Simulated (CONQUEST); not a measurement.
**Molecular dynamics, with input and output: GaP (part 2 of 3)**

The same run, continued: GaP (4 atoms in the cell); Kohn-Sham DFT of a periodic cell, PBE with D2, PseudoDojo NC PBE, no spin polarisation (CONQUEST 1.3); 4×4×3 k-mesh, methfessel-paxton of 0.05 eV. The structure derives from an entry of the Crystallography Open Database. It belongs to a series of runs on one base structure; here: atoms moved at random by about 0.02 A.

Geometry of the input (Å; fractional positions):
```
3.8541  0.0000  0.0000
0.0000  3.8541  0.0000
0.0000  0.0000  5.4505
Ga 0.0041  0.0027  0.0007
Ga 0.5041  0.5027  0.5007
P  0.4987  0.9965  0.7504
P  0.9987  0.4965  0.2504
```

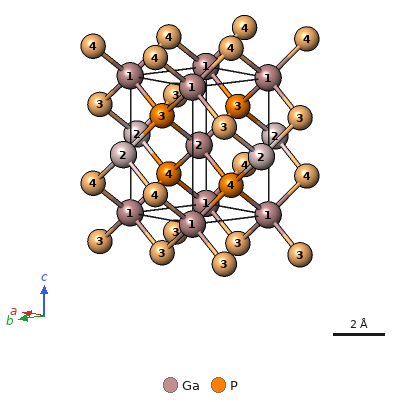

Figure 1. The structure as given in the input (ball-and-stick view of the cell of the calculation, seen at an oblique angle; neighbours outside the cell are drawn fainter; atoms are numbered from 1 in the order of the input).

### Log, continued
```
      Simulation cell dimensions:     7.2832 a0 x     7.2832 a0 x    10.3000 a0

      Atomic coordinates (a0)
         Atom         X         Y         Z  Species
            1    0.0337    0.0080    0.0131        1
            2    3.6646    3.6617    5.1498        1
            3    3.6306    0.0146    7.7157        2
            4    7.2805    3.6022    2.5952        2
    get_T_and_KE: KE:     0.001692 Ha
    get_T_and_KE: T:     89.042111 K
    get_P_and_stress:  P:    -0.471021 GPa
    get_P_and_stress: PV:     0.000000 Ha
    write_md_data: starting

    md_run: iteration     6
    integrate_pt: first call
    update_pos_and_box: starting

    Screened ion int: energy:    -132.379157762637 Ha

      PulayMixSC: Starting Pulay mixing, A_up =  0.500 A_dn =  0.500
      PulayMixSC: Spin non-polarised calculation.
          Harris-Foulkes Energy            :      -166.863158451960089 Ha
          Free Energy (E-TS)               :      -166.863155680854675 Ha
      PulayMixSC: Pulay iteration     1 residual:              0.22119E-04
          Harris-Foulkes Energy            :      -166.863155093129507 Ha
          Free Energy (E-TS)               :      -166.863152310409362 Ha
      PulayMixSC: Pulay iteration     2 residual:              0.11789E-04
          Harris-Foulkes Energy            :      -166.863153511167638 Ha
          Free Energy (E-TS)               :      -166.863150729241397 Ha
      PulayMixSC: Pulay iteration     3 residual:              0.16295E-05
      PulayMixSC: Reached SCF tolerance of  0.16295E-05 after      3 iterations
      | Number of electrons      =        36.000033
      | GS Energy with kT -> 0   =      -166.863151656550144 Ha
      | Free Energy as E-TS      =      -166.863150729241397 Ha
      |* Harris-Foulkes energy   =      -166.863153511167638 Ha
      |* DFT total energy        =      -166.863153503469135 Ha

      force: Maximum force :        0.00614975(Ha/a0) on atom         4 in y direction
      force: Force Residual:        0.00583738 Ha/a0
      force: Total stress:          0.21121061     0.20282884     1.18937690 GPa
      force: Average pressure:     -0.53447212 GPa

      get_E_and_F: Change in energy during last step of electronic optimisation:  0.15820E-05
    integrate_pt: second call

    MD step:      6 KE:         0.00167391 Ha IntEnergy:        -166.86315351 Ha TotalEnergy:        -166.86147960 Ha
    Ionic temperature       :     88.09792394 K
    Maximum force:               0.00614975 Ha/a0
    Force Residual:              0.00583738 Ha/a0
    Energy change:               0.00001397 Ha
    Conserved quantity H'   :   -166.86122847 Ha
    Components of conserved quantity
    Kinetic energy          :      0.00167391 Ha
    Potential energy        :   -166.86315351 Ha
    SVR energy              :      0.00034165 Ha

      Simulation cell dimensions:     7.2832 a0 x     7.2832 a0 x    10.3000 a0

      Atomic coordinates (a0)
         Atom         X         Y         Z  Species
            1    0.0343    0.0056    0.0142        1
            2    3.6633    3.6617    5.1485        1
            3    3.6307    0.0222    7.7134        2
            4    7.2822    3.6002    2.5979        2
    get_T_and_KE: KE:     0.001583 Ha
    get_T_and_KE: T:     83.334050 K
    get_P_and_stress:  P:    -0.477629 GPa
    get_P_and_stress: PV:     0.000000 Ha
    write_md_data: starting

    md_run: iteration     7
    integrate_pt: first call
    update_pos_and_box: starting

    Screened ion int: energy:    -132.379159743001 Ha

      PulayMixSC: Starting Pulay mixing, A_up =  0.500 A_dn =  0.500
      PulayMixSC: Spin non-polarised calculation.
          Harris-Foulkes Energy            :      -166.863133872638684 Ha
          Free Energy (E-TS)               :      -166.863130930030621 Ha
      PulayMixSC: Pulay iteration     1 residual:              0.12311E-04
          Harris-Foulkes Energy            :      -166.863132821835791 Ha
          Free Energy (E-TS)               :      -166.863129863759639 Ha
      PulayMixSC: Pulay iteration     2 residual:              0.54078E-05
      PulayMixSC: Reached SCF tolerance of  0.54078E-05 after      2 iterations
      | Number of electrons      =        36.000023
      | GS Energy with kT -> 0   =      -166.863130849785023 Ha
      | Free Energy as E-TS      =      -166.863129863759639 Ha
      |* Harris-Foulkes energy   =      -166.863132821835791 Ha
      |* DFT total energy        =      -166.863132254417422 Ha

      force: Maximum force :        0.00638000(Ha/a0) on atom         4 in y direction
      force: Force Residual:        0.00622378 Ha/a0
      force: Total stress:          0.20274553     0.21976009     1.18434026 GPa
      force: Average pressure:     -0.53561530 GPa

      get_E_and_F: Change in energy during last step of electronic optimisation:  0.10508E-05
    integrate_pt: second call

    MD step:      7 KE:         0.00155900 Ha IntEnergy:        -166.86313282 Ha TotalEnergy:        -166.86157382 Ha
    Ionic temperature       :     82.05027738 K
    Maximum force:               0.00638000 Ha/a0
    Force Residual:              0.00622378 Ha/a0
    Energy change:               0.00002069 Ha
    Conserved quantity H'   :   -166.86123217 Ha
    Components of conserved quantity
    Kinetic energy          :      0.00155900 Ha
    Potential energy        :   -166.86313282 Ha
    SVR energy              :      0.00042213 Ha

      Simulation cell dimensions:     7.2832 a0 x     7.2832 a0 x    10.3000 a0

      Atomic coordinates (a0)
         Atom         X         Y         Z  Species
            1    0.0348    0.0032    0.0153        1
            2    3.6619    3.6617    5.1473        1
            3    3.6311    0.0296    7.7112        2
            4    0.0006    3.5984    2.6005        2
    get_T_and_KE: KE:     0.001479 Ha
    get_T_and_KE: T:     77.814387 K
    get_P_and_stress:  P:    -0.482537 GPa
    get_P_and_stress: PV:     0.000000 Ha
    write_md_data: starting

    md_run: iteration     8
    integrate_pt: first call
    update_pos_and_box: starting

    Screened ion int: energy:    -132.379148246252 Ha

      PulayMixSC: Starting Pulay mixing, A_up =  0.500 A_dn =  0.500
      PulayMixSC: Spin non-polarised calculation.
          Harris-Foulkes Energy            :      -166.863109253878804 Ha
          Free Energy (E-TS)               :      -166.863106098526828 Ha
      PulayMixSC: Pulay iteration     1 residual:              0.19454E-04
          Harris-Foulkes Energy            :      -166.863106637810574 Ha
          Free Energy (E-TS)               :      -166.863103466515128 Ha
      PulayMixSC: Pulay iteration     2 residual:              0.10274E-04
          Harris-Foulkes Energy            :      -166.863106001668541 Ha
          Free Energy (E-TS)               :      -166.863102824651804 Ha
      PulayMixSC: Pulay iteration     3 residual:              0.15478E-05
      PulayMixSC: Reached SCF tolerance of  0.15478E-05 after      3 iterations
      | Number of electrons      =        36.000031
      | GS Energy with kT -> 0   =      -166.863103883657374 Ha
      | Free Energy as E-TS      =      -166.863102824651804 Ha
      |* Harris-Foulkes energy   =      -166.863106001668541 Ha
      |* DFT total energy        =      -166.863105994051267 Ha

      force: Maximum force :        0.00614752(Ha/a0) on atom         4 in y direction
      force: Force Residual:        0.00605156 Ha/a0
      force: Total stress:          0.19935999     0.23111887     1.18988997 GPa
      force: Average pressure:     -0.54012295 GPa

      get_E_and_F: Change in energy during last step of electronic optimisation:  0.63614E-06
    integrate_pt: second call

    MD step:      8 KE:         0.00144813 Ha IntEnergy:        -166.86310600 Ha TotalEnergy:        -166.86165788 Ha
    Ionic temperature       :     76.21479545 K
    Maximum force:               0.00614752 Ha/a0
    Force Residual:              0.00605156 Ha/a0
    Energy change:               0.00002682 Ha
    Conserved quantity H'   :   -166.86123575 Ha
    Components of conserved quantity
    Kinetic energy          :      0.00144813 Ha
    Potential energy        :   -166.86310600 Ha
    SVR energy              :      0.00005343 Ha

      Simulation cell dimensions:     7.2832 a0 x     7.2832 a0 x    10.3000 a0

      Atomic coordinates (a0)
         Atom         X         Y         Z  Species
            1    0.0352    0.0008    0.0163        1
            2    3.6605    3.6616    5.1461        1
            3    3.6315    0.0366    7.7091        2
            4    0.0023    3.5968    2.6028        2
    get_T_and_KE: KE:     0.001817 Ha
    get_T_and_KE: T:     95.619620 K
    get_P_and_stress:  P:    -0.474899 GPa
    get_P_and_stress: PV:     0.000000 Ha
    write_md_data: starting

    md_run: iteration     9
    integrate_pt: first call
    update_pos_and_box: starting

    Screened ion int: energy:    -132.379119046548 Ha

      PulayMixSC: Starting Pulay mixing, A_up =  0.500 A_dn =  0.500
      PulayMixSC: Spin non-polarised calculation.
          Harris-Foulkes Energy            :      -166.863068818052824 Ha
          Free Energy (E-TS)               :      -166.863065390980097 Ha
      PulayMixSC: Pulay iteration     1 residual:              0.12803E-04
          Harris-Foulkes Energy            :      -166.863068230279396 Ha
          Free Energy (E-TS)               :      -166.863064775926233 Ha
      PulayMixSC: Pulay iteration     2 residual:              0.55368E-05
      PulayMixSC: Reached SCF tolerance of  0.55368E-05 after      2 iterations
      | Number of electrons      =        36.000023
      | GS Energy with kT -> 0   =      -166.863065927377306 Ha
      | Free Energy as E-TS      =      -166.863064775926233 Ha
      |* Harris-Foulkes energy   =      -166.863068230279396 Ha
      |* DFT total energy        =      -166.863067657178362 Ha

      force: Maximum force :        0.00637334(Ha/a0) on atom         4 in y direction
      force: Force Residual:        0.00661860 Ha/a0
      force: Total stress:          0.18703970     0.24086508     1.18449154 GPa
      force: Average pressure:     -0.53746544 GPa

      get_E_and_F: Change in energy during last step of electronic optimisation:  0.58777E-06
    integrate_pt: second call

    MD step:      9 KE:         0.00177522 Ha IntEnergy:        -166.86306823 Ha TotalEnergy:        -166.86129301 Ha
    Ionic temperature       :     93.42959719 K
    Maximum force:               0.00637334 Ha/a0
    Force Residual:              0.00661860 Ha/a0
    Energy change:               0.00003777 Ha
    Conserved quantity H'   :   -166.86123959 Ha
    Components of conserved quantity
    Kinetic energy          :      0.00177522 Ha
    Potential energy        :   -166.86306823 Ha
    SVR energy              :      0.00020123 Ha

      Simulation cell dimensions:     7.2832 a0 x     7.2832 a0 x    10.3000 a0

      Atomic coordinates (a0)
         Atom         X         Y         Z  Species
            1    0.0356    7.2812    0.0174        1
            2    3.6590    3.6616    5.1448        1
            3    3.6322    0.0445    7.7069        2
            4    0.0043    3.5952    2.6054        2
    get_T_and_KE: KE:     0.001627 Ha
    get_T_and_KE: T:     85.650556 K
    get_P_and_stress:  P:    -0.479042 GPa
    get_P_and_stress: PV:     0.000000 Ha
    write_md_data: starting

    md_run: iteration    10
    integrate_pt: first call
    update_pos_and_box: starting

    Screened ion int: energy:    -132.379075963630 Ha

      PulayMixSC: Starting Pulay mixing, A_up =  0.500 A_dn =  0.500
      PulayMixSC: Spin non-polarised calculation.
          Harris-Foulkes Energy            :      -166.863027111050314 Ha
          Free Energy (E-TS)               :      -166.863023366727276 Ha
      PulayMixSC: Pulay iteration     1 residual:              0.19525E-04
          Harris-Foulkes Energy            :      -166.863025102417794 Ha
          Free Energy (E-TS)               :      -166.863021334253233 Ha
      PulayMixSC: Pulay iteration     2 residual:              0.10239E-04
          Harris-Foulkes Energy            :      -166.863023989445367 Ha
          Free Energy (E-TS)               :      -166.863020213732625 Ha
      PulayMixSC: Pulay iteration     3 residual:              0.16480E-05
      PulayMixSC: Reached SCF tolerance of  0.16480E-05 after      3 iterations
      | Number of electrons      =        36.000029
      | GS Energy with kT -> 0   =      -166.863021472303529 Ha
      | Free Energy as E-TS      =      -166.863020213732625 Ha
      |* Harris-Foulkes energy   =      -166.863023989445367 Ha
      |* DFT total energy        =      -166.863023980307702 Ha

      force: Maximum force :        0.00603865(Ha/a0) on atom         4 in y direction
      force: Force Residual:        0.00650567 Ha/a0
      force: Total stress:          0.18136502     0.24917340     1.18364862 GPa
      force: Average pressure:     -0.53806235 GPa

      get_E_and_F: Change in energy during last step of electronic optimisation:  0.11130E-05
    integrate_pt: second call

    MD step:     10 KE:         0.00158076 Ha IntEnergy:        -166.86302399 Ha TotalEnergy:        -166.86144323 Ha
    Ionic temperature       :     83.19549982 K
    Maximum force:               0.00603865 Ha/a0
    Force Residual:              0.00650567 Ha/a0
    Energy change:               0.00004424 Ha
    Conserved quantity H'   :   -166.86124199 Ha
    Components of conserved quantity
    Kinetic energy          :      0.00158076 Ha
    Potential energy        :   -166.86302399 Ha
    SVR energy              :     -0.00012331 Ha

      Simulation cell dimensions:     7.2832 a0 x     7.2832 a0 x    10.3000 a0

      Atomic coordinates (a0)
         Atom         X         Y         Z  Species
            1    0.0359    7.2785    0.0185        1
            2    3.6574    3.6616    5.1436        1
            3    3.6330    0.0518    7.7049        2
            4    0.0062    3.5939    2.6077        2
    get_T_and_KE: KE:     0.001905 Ha
    get_T_and_KE: T:    100.275995 K
    get_P_and_stress:  P:    -0.469663 GPa
    get_P_and_stress: PV:     0.000000 Ha
    write_md_data: starting

    md_run: iteration    11
    integrate_pt: first call
    update_pos_and_box: starting

    Screened ion int: energy:    -132.379012207434 Ha

      PulayMixSC: Starting Pulay mixing, A_up =  0.500 A_dn =  0.500
      PulayMixSC: Spin non-polarised calculation.
          Harris-Foulkes Energy            :      -166.862970466058982 Ha
          Free Energy (E-TS)               :      -166.862966326322322 Ha
      PulayMixSC: Pulay iteration     1 residual:              0.12614E-04
          Harris-Foulkes Energy            :      -166.862969830064941 Ha
          Free Energy (E-TS)               :      -166.862965654071616 Ha
      PulayMixSC: Pulay iteration     2 residual:              0.53338E-05
      PulayMixSC: Reached SCF tolerance of  0.53338E-05 after      2 iterations
      | Number of electrons      =        36.000023
      | GS Energy with kT -> 0   =      -166.862967046069372 Ha
      | Free Energy as E-TS      =      -166.862965654071616 Ha
      |* Harris-Foulkes energy   =      -166.862969830064941 Ha
      |* DFT total energy        =      -166.862969327046642 Ha

      force: Maximum force :        0.00620924(Ha/a0) on atom         4 in y direction
      force: Force Residual:        0.00716817 Ha/a0
      force: Total stress:          0.17620065     0.24238235     1.18376490 GPa
      force: Average pressure:     -0.53411597 GPa

      get_E_and_F: Change in energy during last step of electronic optimisation:  0.63599E-06
    integrate_pt: second call

    MD step:     11 KE:         0.00184726 Ha IntEnergy:        -166.86296983 Ha TotalEnergy:        -166.86112257 Ha
    Ionic temperature       :     97.22096322 K
    Maximum force:               0.00620924 Ha/a0
    Force Residual:              0.00716817 Ha/a0
    Energy change:               0.00005416 Ha
    Conserved quantity H'   :   -166.86124588 Ha
    Components of conserved quantity
    Kinetic energy          :      0.00184726 Ha
    Potential energy        :   -166.86296983 Ha
    SVR energy              :      0.00021837 Ha

      Simulation cell dimensions:     7.2832 a0 x     7.2832 a0 x    10.3000 a0

      Atomic coordinates (a0)
         Atom         X         Y         Z  Species
            1    0.0362    7.2755    0.0196        1
            2    3.6557    3.6616    5.1423        1
            3    3.6340    0.0598    7.7029        2
            4    0.0083    3.5927    2.6102        2
    get_T_and_KE: KE:     0.001506 Ha
    get_T_and_KE: T:     79.238568 K
    get_P_and_stress:  P:    -0.480066 GPa
    get_P_and_stress: PV:     0.000000 Ha
    write_md_data: starting

    md_run: iteration    12
    integrate_pt: first call
    update_pos_and_box: starting

    Screened ion int: energy:    -132.378942508265 Ha

      PulayMixSC: Starting Pulay mixing, A_up =  0.500 A_dn =  0.500
      PulayMixSC: Spin non-polarised calculation.
          Harris-Foulkes Energy            :      -166.862916328402889 Ha
          Free Energy (E-TS)               :      -166.862911756006781 Ha
      PulayMixSC: Pulay iteration     1 residual:              0.17995E-04
          Harris-Foulkes Energy            :      -166.862914709050045 Ha
          Free Energy (E-TS)               :      -166.862910111813932 Ha
      PulayMixSC: Pulay iteration     2 residual:              0.93722E-05
      PulayMixSC: Reached SCF tolerance of  0.93722E-05 after      2 iterations
      | Number of electrons      =        36.000021
      | GS Energy with kT -> 0   =      -166.862911644225960 Ha
      | Free Energy as E-TS      =      -166.862910111813932 Ha
      |* Harris-Foulkes energy   =      -166.862914709050045 Ha
      |* DFT total energy        =      -166.862912555009984 Ha

      force: Maximum force :        0.00689158(Ha/a0) on atom         3 in y direction
      force: Force Residual:        0.00776502 Ha/a0
      force: Total stress:          0.17106553     0.23399325     1.17697901 GPa
      force: Average pressure:     -0.52734593 GPa

      get_E_and_F: Change in energy during last step of electronic optimisation:  0.16194E-05
    integrate_pt: second call

    MD step:     12 KE:         0.00144444 Ha IntEnergy:        -166.86291471 Ha TotalEnergy:        -166.86147027 Ha
    Ionic temperature       :     76.02094298 K
    Maximum force:               0.00689158 Ha/a0
    Force Residual:              0.00776502 Ha/a0
    Energy change:               0.00005512 Ha
    Conserved quantity H'   :   -166.86125190 Ha
    Components of conserved quantity
    Kinetic energy          :      0.00144444 Ha
    Potential energy        :   -166.86291471 Ha
    SVR energy              :      0.00030575 Ha

      Simulation cell dimensions:     7.2832 a0 x     7.2832 a0 x    10.3000 a0

      Atomic coordinates (a0)
         Atom         X         Y         Z  Species
            1    0.0364    7.2728    0.0206        1
            2    3.6542    3.6617    5.1411        1
            3    3.6350    0.0668    7.7012        2
            4    0.0103    3.5917    2.6122        2
    get_T_and_KE: KE:     0.001357 Ha
    get_T_and_KE: T:     71.422122 K
    get_P_and_stress:  P:    -0.478628 GPa
    get_P_and_stress: PV:     0.000000 Ha
    write_md_data: starting

    md_run: iteration    13
    integrate_pt: first call
    update_pos_and_box: starting

    Screened ion int: energy:    -132.378868477089 Ha
```

Launch command: `Conquest`.
